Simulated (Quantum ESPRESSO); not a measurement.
Geometry relaxation of WSi₂ (part 2 of 3)

The same run, continued: WSi₂ (I4/mmm, 3 atoms in the cell); Kohn-Sham DFT of a periodic cell, PBEsol, GBRV 1.5 PBEsol, no spin polarisation (Quantum ESPRESSO 7.5); cutoff 761.92 eV, 7×7×7 k-mesh, fermi-dirac of 0.05 eV. The structure derives from an entry of the Crystallography Open Database.

Geometry of the input (Å; fractional positions):
```
-1.6069  1.6069  3.8758
1.6069  -1.6069  3.8758
1.6069  1.6069  -3.8758
W  0.0000  0.0000  0.0000
Si 0.6653  0.6653  -0.0000
Si 0.3347  0.3347  0.0000
```

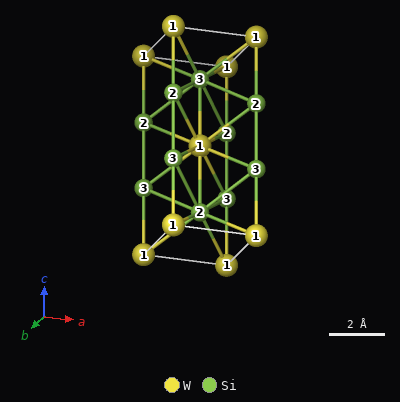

**Figure 1.** The structure as given in the input (ball-and-stick view of the cell 2 times as large as that of the calculation, set on its symmetry axes, seen at an oblique angle; atoms are numbered from 1 in the order of the input). An atom can appear more than once, as a periodic image.

### Log, continued
```
          k =-0.0000-0.3994 0.3312 (  1915 PWs)   bands (ev):

   -56.9845 -21.3680 -21.2490 -21.2201   4.7788   8.3964  10.6196  13.6273
    14.2401  14.4551  16.0059  18.0390  19.8341  20.0122  20.8239  23.2462
    23.6947  25.8590

          k = 0.1997-0.1997 0.3312 (  1916 PWs)   bands (ev):

   -56.9863 -21.2727 -21.2687 -21.2552   4.1981   8.1123  12.4106  13.2264
    14.4302  14.4564  15.6673  18.1520  18.9767  20.4247  22.1959  22.2384
    24.3751  25.3191

          k =-0.0000 0.7989-0.1656 (  1916 PWs)   bands (ev):

   -56.9819 -21.4414 -21.2404 -21.2130   6.4450   7.3950   9.8090  13.1809
    14.0050  14.1049  16.4115  19.1153  19.7495  19.8716  21.3807  22.5029
    22.5506  24.7334

          k =-1.1983-0.3994-0.1656 (  1916 PWs)   bands (ev):

   -56.9831 -21.3629 -21.2609 -21.2465   5.4516   8.0079  10.5726  13.0555
    14.1980  14.6662  15.6906  17.9068  18.9097  20.3744  21.5883  22.7228
    24.7624  25.8460

          k = 0.0000 0.5991-0.0828 (  1919 PWs)   bands (ev):

   -56.9820 -21.4412 -21.2371 -21.2127   5.4919   8.2116  10.8999  12.3506
    14.1176  14.2248  15.6995  19.1001  19.7787  20.2730  20.9251  22.8489
    23.5165  25.0746

          k = 0.1997 0.7989-0.0828 (  1917 PWs)   bands (ev):

   -56.9805 -21.4356 -21.2530 -21.2365   6.9750   7.3869   9.5658  13.3086
    13.7511  14.3408  15.7681  18.5297  19.0761  19.7399  20.8133  23.2103
    24.2392  25.5926

          k =-0.9986-0.3994-0.0828 (  1915 PWs)   bands (ev):

   -56.9799 -21.3532 -21.3492 -21.2365   6.5403   7.8447  11.1498  11.3733
    14.1836  14.4193  15.5228  17.6045  18.1104  19.7245  22.6948  23.7857
    24.4971  26.2373

          k =-0.0000 0.3994-0.0000 (  1903 PWs)   bands (ev):

   -56.9846 -21.3674 -21.2418 -21.2196   3.9548  10.0452  11.0040  12.7901
    14.3412  14.7354  14.9104  18.2477  19.1095  20.7734  21.9982  22.5498
    24.0326  24.7962

          k = 0.1997 0.5991-0.0000 (  1909 PWs)   bands (ev):

   -56.9805 -21.4354 -21.2527 -21.2328   5.6759   8.5456  10.5770  12.8245
    13.7551  14.1609  15.0337  19.2125  19.6984  19.6988  21.4783  22.0404
    24.1372  24.2205

          k = 0.3994 0.7989-0.0000 (  1920 PWs)   bands (ev):

   -56.9774 -21.4225 -21.3417 -21.2263   7.4104   7.8082  10.1169  12.5955
    13.8008  13.9047  14.3845  18.3841  18.6558  19.6943  21.4833  23.4250
    24.3632  25.6582

          k = 0.0000 0.0000 0.3312 (  1910 PWs)   bands (ev):

   -56.9891 -21.2655 -21.2330 -21.2330   3.5932   7.6466  13.0813  14.4634
    14.6549  14.6549  17.4973  18.0577  18.0577  18.6732  21.3009  23.3506
    23.9528  23.9528

          k =-0.0000-0.1997 0.4140 (  1911 PWs)   bands (ev):

   -56.9877 -21.2754 -21.2637 -21.2293   4.3728   7.1641  12.2872  13.9847
    14.8608  14.9902  16.4514  17.3762  18.5907  20.1266  21.5174  23.8828
    24.2304  24.3523

          k =-0.0000 0.9986-0.0828 (  1924 PWs)   bands (ev):

   -56.9845 -21.3681 -21.2531 -21.2204   5.6251   7.3554  10.0470  14.0353
    14.4911  14.7429  16.5167  17.6805  19.1697  19.7737  22.0254  22.4309
    23.3507  24.6018

          k =-1.1983-0.1997-0.0828 (  1915 PWs)   bands (ev):

   -56.9862 -21.2726 -21.2693 -21.2608   5.1441   6.7843  12.3257  12.6199
    15.3004  15.3266  16.0665  16.8135  18.3838  21.7345  22.3852  23.0709
    23.1589  24.3729

          k = 0.0000 0.7989-0.0000 (  1911 PWs)   bands (ev):

   -56.9819 -21.4414 -21.2412 -21.2131   6.8861   7.2586   9.0901  13.6257
    14.0221  14.3949  16.4059  18.6976  19.3577  20.4998  21.2143  21.2294
    23.6316  24.9267

          k = 0.1997 0.9986-0.0000 (  1919 PWs)   bands (ev):

   -56.9831 -21.3630 -21.2610 -21.2486   6.0801   7.2956  10.2633  13.0034
    14.5082  14.8713  16.2531  17.3622  18.8416  20.2523  20.8702  23.7841
    24.6467  25.2658

          k =-0.0000-0.0000 0.4968 (  1918 PWs)   bands (ev):

   -56.9891 -21.2720 -21.2335 -21.2335   4.6303   6.1762  12.9132  14.2331
    15.5345  15.5345  16.7673  16.7673  17.5641  20.5306  22.6931  22.7759
    24.8477  25.0857

          k =-0.0000 1.1983-0.0000 (  1916 PWs)   bands (ev):

   -56.9876 -21.2754 -21.2672 -21.2296   5.2332   6.0969  12.1466  13.7832
    15.3524  15.8207  16.4217  16.4605  18.0766  21.7395  22.1075  22.5545
    24.4531  24.5141

     the Fermi energy is    16.7442 ev

!    total energy              =    -178.26467096 Ry
     estimated scf accuracy    <          3.1E-10 Ry
     smearing contrib. (-TS)   =      -0.00016273 Ry
     internal energy E=F+TS    =    -178.26450823 Ry

     The total energy is F=E-TS. E is the sum of the following terms:
     one-electron contribution =     -29.49402262 Ry
     hartree contribution      =      26.95892362 Ry
     xc contribution           =     -49.97892477 Ry
     ewald contribution        =    -125.75048446 Ry

     convergence has been achieved in   8 iterations

     negative rho (up, down):  6.690E-02 0.000E+00

     Forces acting on atoms (cartesian axes, Ry/au):

     atom    1 type  1   force =     0.00000000    0.00000000    0.00000000
     atom    2 type  2   force =     0.00000000    0.00000000    0.00103082
     atom    3 type  2   force =     0.00000000   -0.00000000   -0.00103082

     Total force =     0.001458     Total SCF correction =     0.000010

     Computing stress (Cartesian axis) and pressure

     negative rho (up, down):  6.690E-02 0.000E+00
          total   stress  (Ry/bohr**3)                   (kbar)     P=        6.41
  -0.00006858   0.00000000   0.00000000          -10.09        0.00        0.00
   0.00000000  -0.00006858   0.00000000            0.00      -10.09        0.00
   0.00000000   0.00000000   0.00026789            0.00        0.00       39.41

     BFGS Geometry Optimization
     Energy error            =      2.1E-06 Ry
     Gradient error          =      1.0E-03 Ry/Bohr

     number of scf cycles    =   1
     number of bfgs steps    =   0

     energy             new  =    -178.2646709612 Ry

     new trust radius        =       0.0010308160 bohr
     new conv_thr            =       0.0000000006 Ry

ATOMIC_POSITIONS (bohr)
W                0.0000000000        0.0000000000        0.0000000000
Si               0.0000000000        0.0000000000        9.7466132769
Si              -0.0000000000       -0.0000000000        4.9017896404

     NEW-OLD atomic charge density approx. for the potential

     negative rho (up, down):  6.690E-02 0.000E+00

     Self-consistent Calculation

     iteration #  1     ecut=    56.00 Ry     beta= 0.50
     Davidson diagonalization with overlap
     ethr =  1.00E-06,  avg # of iterations =  2.0

     Threshold (ethr) on eigenvalues was too large:
     Diagonalizing with lowered threshold

     Davidson diagonalization with overlap
     ethr =  2.19E-10,  avg # of iterations =  4.0

     negative rho (up, down):  6.690E-02 0.000E+00

     total energy              =    -178.26467258 Ry
     estimated scf accuracy    <       0.00000006 Ry

     iteration #  2     ecut=    56.00 Ry     beta= 0.50
     Davidson diagonalization with overlap
     ethr =  2.70E-10,  avg # of iterations =  2.0

     negative rho (up, down):  6.690E-02 0.000E+00

     total energy              =    -178.26467259 Ry
     estimated scf accuracy    <       0.00000001 Ry

     iteration #  3     ecut=    56.00 Ry     beta= 0.50
     Davidson diagonalization with overlap
     ethr =  6.75E-11,  avg # of iterations =  2.0

     negative rho (up, down):  6.690E-02 0.000E+00

     total energy              =    -178.26467259 Ry
     estimated scf accuracy    <          2.6E-09 Ry

     iteration #  4     ecut=    56.00 Ry     beta= 0.50
     Davidson diagonalization with overlap
     ethr =  1.18E-11,  avg # of iterations =  1.3

     negative rho (up, down):  6.690E-02 0.000E+00

     End of self-consistent calculation

          k = 0.0000 0.0000 0.0000 (  1905 PWs)   bands (ev):

   -56.9892 -21.2542 -21.2318 -21.2318   2.6661   9.9234  13.2449  13.4393
    13.9011  13.9011  17.3844  19.5818  19.6963  19.8641  19.8641  21.5360
    22.6396  22.6396

          k = 0.1997 0.1997 0.0000 (  1910 PWs)   bands (ev):

   -56.9864 -21.2717 -21.2673 -21.2465   3.3182  10.4738  11.9765  12.5935
    13.5996  15.0571  15.1103  19.2437  20.2947  20.3189  20.9801  21.2862
    23.5707  23.9072

          k = 0.3994 0.3994 0.0000 (  1904 PWs)   bands (ev):

   -56.9800 -21.3542 -21.3465 -21.2299   5.0633  10.7147  10.8453  11.2666
    13.5446  14.1563  14.6962  19.2382  20.2843  20.5758  21.1596  21.1738
    22.1892  24.3299

          k = 0.5991 0.5991 0.0000 (  1916 PWs)   bands (ev):

   -56.9748 -21.4134 -21.4095 -21.2172   6.9084   9.8735  10.2469  11.2964
    12.6670  13.7621  14.9010  19.1163  19.9313  19.9349  20.9202  21.1614
    22.1529  25.2147

          k = 0.1997 0.0000 0.0828 (  1912 PWs)   bands (ev):

   -56.9878 -21.2739 -21.2511 -21.2280   3.0557   9.9363  12.1682  13.4011
    14.1565  14.3496  16.2644  18.5841  19.1430  20.7230  21.0959  21.8726
    22.7678  23.7580

          k = 0.3994 0.1997 0.0828 (  1904 PWs)   bands (ev):

   -56.9831 -21.3620 -21.2599 -21.2388   4.2964  10.0242  11.2034  12.8042
    13.2777  14.3730  14.9475  19.1741  19.5586  20.8014  21.2354  22.5852
    22.9347  24.3117

          k = 0.5991 0.3994 0.0828 (  1909 PWs)   bands (ev):

   -56.9774 -21.4220 -21.3411 -21.2243   6.3050   9.0804  10.3247  12.4304
    13.5788  13.9007  14.4320  18.7037  19.4011  19.8429  21.3830  21.9381
    23.0899  24.8564

          k = 0.7989 0.5991 0.0828 (  1922 PWs)   bands (ev):

   -56.9748 -21.4122 -21.4108 -21.2181   7.3035   8.8591  10.7665  11.5243
    12.7424  13.7731  14.5519  18.5277  19.1362  20.3666  21.4081  21.9163
    23.3318  24.0093

          k = 0.3994 0.0000 0.1656 (  1906 PWs)   bands (ev):

   -56.9845 -21.3672 -21.2444 -21.2194   4.1677   9.3947  11.2591  12.7246
    14.4092  14.5248  15.3546  18.1349  19.1525  21.0283  21.5862  22.4774
    24.1063  25.6200

          k = 0.5991 0.1997 0.1656 (  1912 PWs)   bands (ev):

   -56.9805 -21.4350 -21.2524 -21.2340   5.8518   8.1973  11.1313  12.0363
    13.9648  14.4017  14.9446  18.9099  19.4160  20.5096  21.4821  21.7553
    24.1817  25.6824

          k = 0.7989 0.3994 0.1656 (  1910 PWs)   bands (ev):

   -56.9774 -21.4221 -21.3413 -21.2263   7.1529   7.9113  10.4531  12.5314
    13.2839  14.3399  14.6355  17.4533  18.8112  20.3744  21.6096  22.8616
    24.3956  25.5045

          k = 0.1997-0.1997 0.1656 (  1902 PWs)   bands (ev):

   -56.9863 -21.2720 -21.2676 -21.2492   3.5451   9.5167  12.5305  12.9441
    13.8196  14.3211  15.4712  18.9704  19.5045  20.2815  21.4297  22.3612
    23.4085  24.0574

          k = 0.5991 0.0000 0.2484 (  1913 PWs)   bands (ev):

   -56.9819 -21.4409 -21.2390 -21.2125   5.8350   7.7699  11.1084  12.0120
    14.0278  14.1041  16.1291  19.1706  19.8501  20.3852  21.5350  22.0656
    23.7185  23.9358

          k = 0.7989 0.1997 0.2484 (  1908 PWs)   bands (ev):

   -56.9805 -21.4352 -21.2525 -21.2356   6.3476   7.6918  10.6764  12.2754
    13.9279  14.3115  15.6196  18.1684  19.3255  20.4152  21.6864  22.4025
    24.1669  25.4397

          k = 0.9986 0.3994 0.2484 (  1926 PWs)   bands (ev):

   -56.9799 -21.3534 -21.3480 -21.2344   5.8055   8.6629  11.1729  12.0915
    13.7743  14.2846  14.5994  18.1568  18.4185  20.8413  22.2570  22.9659
    23.5103  25.2867

          k = 0.1997-0.3994 0.2484 (  1910 PWs)   bands (ev):

   -56.9831 -21.3623 -21.2603 -21.2424   4.7065   9.0363  11.2142  12.9457
    13.8527  14.2974  14.8644  18.8128  19.3488  20.6404  21.5390  22.5330
    23.7697  25.1419

          k = 0.3994 0.3994 0.1656 (  1901 PWs)   bands (ev):

   -56.9799 -21.3540 -21.3470 -21.2312   5.2579   9.6751  10.9421  12.5131
    13.3946  14.0937  14.1860  19.3284  19.6010  20.4499  21.2344  22.0033
    22.4042  25.3344

          k = 0.5991 0.5991 0.1656 (  1917 PWs)   bands (ev):

   -56.9748 -21.4129 -21.4100 -21.2174   7.0314   9.5501  10.0149  11.5545
    13.1001  14.0151  14.7204  18.1055  19.4572  19.6815  21.1834  21.6962
    23.2796  25.1720

          k =-0.0000-0.0000 0.1656 (  1889 PWs)   bands (ev):

   -56.9892 -21.2578 -21.2320 -21.2320   2.9042   9.1167  13.3205  13.9355
    14.0924  14.0924  17.4191  18.6195  19.2750  19.2750  20.1380  22.6378
    23.0575  23.0575

          k = 0.5991 0.3994 0.2484 (  1909 PWs)   bands (ev):

   -56.9774 -21.4220 -21.3412 -21.2251   6.6331   8.4078  10.6514  12.7280
    13.0327  14.2805  14.5374  17.5586  19.4529  20.2688  20.7905  23.1482
    23.9641  24.9724

          k = 0.7989 0.5991 0.2484 (  1906 PWs)   bands (ev):

   -56.9748 -21.4117 -21.4112 -21.2177   7.2560   8.9346  10.3844  11.3779
    13.8601  14.1153  14.2488  17.2549  19.3298  20.1865  21.3279  21.6102
    23.7137  26.1163

          k = 0.0000-0.1997 0.2484 (  1913 PWs)   bands (ev):

   -56.9877 -21.2745 -21.2568 -21.2284   3.5141   8.6246  12.5507  13.7472
    14.3909  14.4634  16.3643  18.0644  19.0288  19.7795  21.0867  23.4061
    23.6343  23.7298

          k =-0.0000-0.3994 0.3312 (  1915 PWs)   bands (ev):

   -56.9845 -21.3676 -21.2494 -21.2198   4.7780   8.3982  10.6188  13.6280
    14.2390  14.4566  16.0063  18.0405  19.8320  20.0147  20.8220  23.2454
    23.6956  25.8568

          k = 0.1997-0.1997 0.3312 (  1916 PWs)   bands (ev):

   -56.9863 -21.2724 -21.2684 -21.2556   4.1974   8.1142  12.4106  13.2246
    14.4305  14.4556  15.6690  18.1520  18.9771  20.4259  22.1955  22.2382
    24.3753  25.3186

          k =-0.0000 0.7989-0.1656 (  1916 PWs)   bands (ev):

   -56.9819 -21.4410 -21.2408 -21.2126   6.4435   7.3949   9.8107  13.1820
    14.0076  14.1038  16.4111  19.1159  19.7466  19.8727  21.3822  22.5012
    22.5498  24.7319

          k =-1.1983-0.3994-0.1656 (  1916 PWs)   bands (ev):

   -56.9831 -21.3625 -21.2606 -21.2470   5.4505   8.0102  10.5715  13.0552
    14.1988  14.6666  15.6907  17.9061  18.9087  20.3753  21.5906  22.7215
    24.7619  25.8467

          k = 0.0000 0.5991-0.0828 (  1919 PWs)   bands (ev):

   -56.9819 -21.4408 -21.2376 -21.2124   5.4911   8.2099  10.9028  12.3522
    14.1205  14.2237  15.6984  19.1010  19.7793  20.2726  20.9234  22.8458
    23.5159  25.0733

          k = 0.1997 0.7989-0.0828 (  1917 PWs)   bands (ev):

   -56.9805 -21.4352 -21.2526 -21.2369   6.9733   7.3873   9.5673  13.3105
    13.7508  14.3413  15.7671  18.5283  19.0754  19.7411  20.8142  23.2106
    24.2376  25.5918

          k =-0.9986-0.3994-0.0828 (  1915 PWs)   bands (ev):

   -56.9799 -21.3529 -21.3488 -21.2369   6.5387   7.8477  11.1485  11.3724
    14.1850  14.4201  15.5217  17.6041  18.1090  19.7241  22.6991  23.7886
    24.4942  26.2372

          k =-0.0000 0.3994-0.0000 (  1903 PWs)   bands (ev):

   -56.9846 -21.3670 -21.2422 -21.2192   3.9542  10.0438  11.0061  12.7927
    14.3397  14.7340  14.9133  18.2501  19.1092  20.7724  21.9969  22.5471
    24.0346  24.7924

          k = 0.1997 0.5991-0.0000 (  1909 PWs)   bands (ev):

   -56.9805 -21.4350 -21.2523 -21.2333   5.6753   8.5437  10.5798  12.8265
    13.7545  14.1629  15.0318  19.2122  19.6980  19.6989  21.4777  22.0398
    24.1388  24.2180

          k = 0.3994 0.7989-0.0000 (  1920 PWs)   bands (ev):

   -56.9774 -21.4221 -21.3414 -21.2268   7.4127   7.8059  10.1168  12.5943
    13.8007  13.9069  14.3832  18.3841  18.6543  19.6944  21.4862  23.4219
    24.3647  25.6589

          k = 0.0000 0.0000 0.3312 (  1910 PWs)   bands (ev):

   -56.9891 -21.2659 -21.2327 -21.2327   3.5928   7.6482  13.0828  14.4610
    14.6535  14.6535  17.4993  18.0586  18.0586  18.6731  21.2983  23.3522
    23.9539  23.9539

          k =-0.0000-0.1997 0.4140 (  1911 PWs)   bands (ev):

   -56.9877 -21.2750 -21.2642 -21.2290   4.3720   7.1660  12.2871  13.9830
    14.8603  14.9897  16.4530  17.3765  18.5901  20.1273  21.5178  23.8818
    24.2304  24.3537

          k =-0.0000 0.9986-0.0828 (  1924 PWs)   bands (ev):

   -56.9845 -21.3678 -21.2536 -21.2201   5.6233   7.3585  10.0457  14.0346
    14.4930  14.7428  16.5168  17.6805  19.1675  19.7762  22.0262  22.4296
    23.3510  24.6005

          k =-1.1983-0.1997-0.0828 (  1915 PWs)   bands (ev):

   -56.9862 -21.2723 -21.2690 -21.2612   5.1426   6.7871  12.3261  12.6177
    15.3007  15.3267  16.0668  16.8127  18.3834  21.7362  22.3850  23.0716
    23.1594  24.3737

          k = 0.0000 0.7989-0.0000 (  1911 PWs)   bands (ev):

   -56.9819 -21.4410 -21.2417 -21.2127   6.8838   7.2588   9.0924  13.6263
    14.0248  14.3943  16.4053  18.6969  19.3598  20.4966  21.2133  21.2300
    23.6331  24.9238

          k = 0.1997 0.9986-0.0000 (  1919 PWs)   bands (ev):

   -56.9830 -21.3626 -21.2607 -21.2491   6.0776   7.2996  10.2620  13.0032
    14.5094  14.8715  16.2526  17.3613  18.8408  20.2509  20.8739  23.7837
    24.6480  25.2642

          k =-0.0000-0.0000 0.4968 (  1918 PWs)   bands (ev):

   -56.9891 -21.2724 -21.2331 -21.2331   4.6292   6.1785  12.9146  14.2300
    15.5333  15.5333  16.7673  16.7673  17.5661  20.5308  22.6898  22.7761
    24.8545  25.0882

          k =-0.0000 1.1983-0.0000 (  1916 PWs)   bands (ev):

   -56.9876 -21.2750 -21.2676 -21.2292   5.2305   6.1008  12.1464  13.7815
    15.3529  15.8208  16.4219  16.4594  18.0764  21.7411  22.1062  22.5583
    24.4518  24.5122

     the Fermi energy is    16.7438 ev

!    total energy              =    -178.26467259 Ry
     estimated scf accuracy    <          2.0E-10 Ry
     smearing contrib. (-TS)   =      -0.00016317 Ry
     internal energy E=F+TS    =    -178.26450942 Ry

     The total energy is F=E-TS. E is the sum of the following terms:
     one-electron contribution =     -29.48861567 Ry
     hartree contribution      =      26.95631601 Ry
     xc contribution           =     -49.97882770 Ry
     ewald contribution        =    -125.75338205 Ry

     convergence has been achieved in   4 iterations

     negative rho (up, down):  6.690E-02 0.000E+00

     Forces acting on atoms (cartesian axes, Ry/au):

     atom    1 type  1   force =     0.00000000    0.00000000    0.00000000
     atom    2 type  2   force =     0.00000000   -0.00000000    0.00055089
     atom    3 type  2   force =     0.00000000    0.00000000   -0.00055089

     Total force =     0.000779     Total SCF correction =     0.000000
```

Run time: the PBEsol relaxation behind this (3 atoms in its input) took 58 s on 2 MPI ranks of Intel Xeon at 2.7 GHz. Launch command: `OMP_NUM_THREADS=1 mpirun -n 2 pw.x -nk 2 -in pw.in > pw.out`. The host was shared with other jobs.
